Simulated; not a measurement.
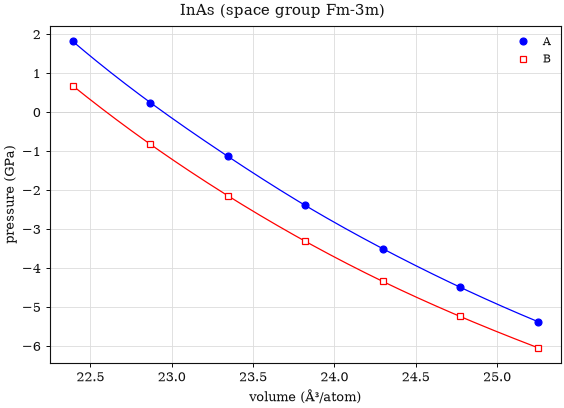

The plot gives the computed pressure against volume, with one curve for each functional, for InAs (space group Fm-3m). The labels are replaced by letters. In alphabetical order the cases are: PBEsol; r2SCAN.

How it was computed, with an electronic-structure code: plane-wave DFT, no spin polarisation; energies at scaled volumes of the given cell, shape and fractions fixed, counted from the fit's minimum, third-order Birch-Murnaghan fit. All runs: no spin polarisation.

k mesh 8×8×8; occupations Fermi–Dirac; smearing width 0.05 eV; potentials built-in PAW.

Question: Which letter stands for which functional?

Answer: A: r2SCAN; B: PBEsol.

Cost: 16 timed runs behind this (inputs of 2 atoms) took 0.95 to 17 s of wall time each (median 2.2 s), on 2 threads of Arm Neoverse V1. The hosts were shared with other jobs. The program was a development build.
